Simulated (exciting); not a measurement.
**Ca: 7 runs along one coordinate**

System: Ca (Fm-3m, 1 atom in the cell).
Method: Kohn-Sham DFT of a periodic cell, PBE, all-electron LAPW+lo, shipped species files, no spin polarisation (exciting sodium).

The 7 runs differ only in the geometry, by an even scaling of the cell at fixed fractional positions. The structure derives from an entry of the Crystallography Open Database.

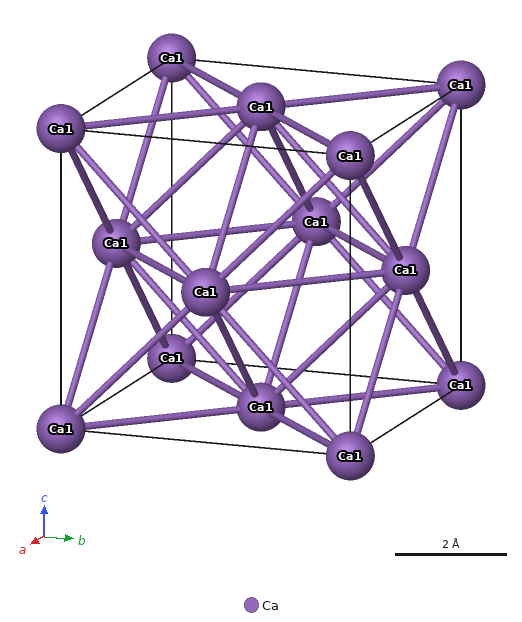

Figure 1. The structure of run 4 (ball-and-stick view of the cell 4 times as large as that of the calculation, set on its symmetry axes, seen slightly off an axis; atoms are numbered from 1 in the order of the input).

### Input of run 4
```
<input>
  <title>Ca</title>
  <structure speciespath="./" tshift="false">
    <crystal scale="1">
      <basevect>0.000000000000 5.280272737429 5.280272737429</basevect>
      <basevect>5.280272737429 0.000000000000 5.280272737429</basevect>
      <basevect>5.280272737429 5.280272737429 0.000000000000</basevect>
    </crystal>
    <species speciesfile="Ca.xml" rmt="2.2">
      <atom coord="0.000000000000 0.000000000000 0.000000000000"/>
    </species>
  </structure>
  <groundstate do="fromscratch" ngridk="8 8 8" rgkmax="7" gmaxvr="14" lmaxapw="10" lmaxmat="10" lmaxvr="8" xctype="GGA_PBE" stype="Fermi Dirac" swidth="0.00183747" nempty="8" ValenceRelativity="iora*" epsengy="1e-06" epspot="1e-06" maxscl="80" tforce="true" outputlevel="normal"/>
  <properties>
    <chargedensityplot>
      <plot3d>
        <box grid="20 20 20">
          <origin coord="0 0 0"/>
          <point coord="1 0 0"/>
          <point coord="0 1 0"/>
          <point coord="0 0 1"/>
        </box>
      </plot3d>
    </chargedensityplot>
    <elfplot>
      <plot3d>
        <box grid="20 20 20">
          <origin coord="0 0 0"/>
          <point coord="1 0 0"/>
          <point coord="0 1 0"/>
          <point coord="0 0 1"/>
        </box>
      </plot3d>
    </elfplot>
    <exccplot>
      <plot3d>
        <box grid="20 20 20">
          <origin coord="0 0 0"/>
          <point coord="1 0 0"/>
          <point coord="0 1 0"/>
          <point coord="0 0 1"/>
        </box>
      </plot3d>
    </exccplot>
  </properties>
</input>
```

Command:
```bash
OMP_NUM_THREADS=1 exciting_smp
```

Run 2 has the same physical settings and fractional positions; its lattice vectors (Å) are:
```
   0.000000    2.756436    2.756436
   2.756436    0.000000    2.756436
   2.756436    2.756436    0.000000
```

### Results, with one run withheld

```tsv
run	volume per atom (Å³)	free energy per atom, from the lowest run given (meV)
1	41.014	2.30
2	41.886	?
3	42.759	0.00
4	43.632	1.30
5	44.504	4.72
6	45.377	10.09
7	46.250	16.65
```

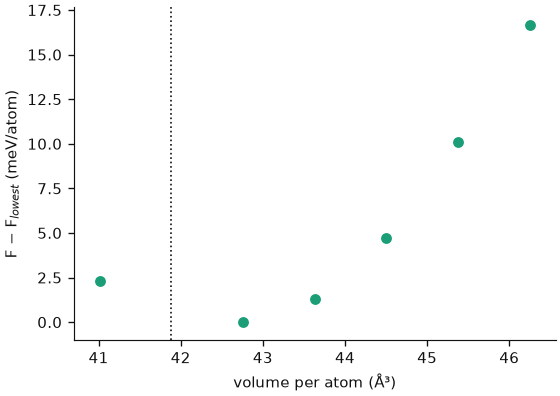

Figure 2. Free energy per atom of the runs given; the dotted line marks run 2.

Estimate the energy of run 2 from the others.

A cubic polynomial in V^(−2/3) (the Birch–Murnaghan form), fitted to the 6 runs given, misses them by at most 0.18 meV per atom. With x = V^(−2/3) − 0.08040 Å⁻², it reads F = 2.1617 − 2764.9 x + 8.2941e+05 x² − 1.8312e+07 x³ (meV per atom). At run 2 it gives 0.16 meV per atom, and the run itself gives 0.74. The fit has its minimum at 42.455 Å³ per atom, where V d²F/dV² gives 16.6 GPa: the bulk modulus at this level, since symmetry fixes the shape and the positions.

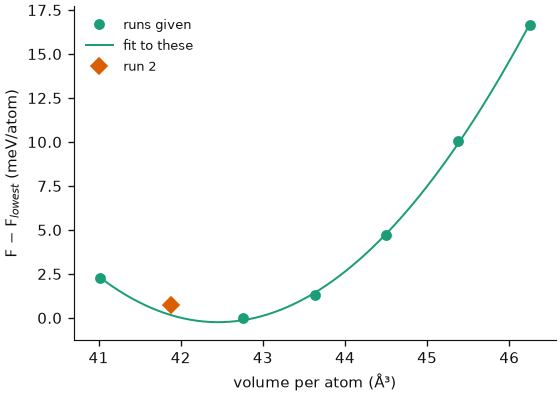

Figure 3. The fit and the withheld run.

### Some lines of the output (run 2)
```
[...]
 Absolute change in total energy   (target) :  0.233840E-03  ( 0.100000E-05)
 Total energy                               :      -680.39505370
 Fermi energy                               :         0.11688492
 DOS at Fermi energy (states/Ha/cell)       :        39.63325574
 Absolute change in total energy   (target) :  0.506915E-04  ( 0.100000E-05)
 Total energy                               :      -680.39505325
 Fermi energy                               :         0.11688493
 DOS at Fermi energy (states/Ha/cell)       :        39.63323148
 Absolute change in total energy   (target) :  0.445143E-06  ( 0.100000E-05)
 Total energy                               :      -680.39505338
 DOS at Fermi energy (states/Ha/cell)       :        39.63323894
 Absolute change in total energy   (target) :  0.131099E-06  ( 0.100000E-05)
 Total energy                               :      -680.39505307
 DOS at Fermi energy (states/Ha/cell)       :        39.63323853
```

Wall time of the runs: PBE equation of state (6 runs), 13 to 16 s each; PBE single point, 19 s. They ran on one thread of Intel Xeon Platinum 8375C (Ice Lake). Each time covers all that its run computed. The hosts were shared, so the times are rough.
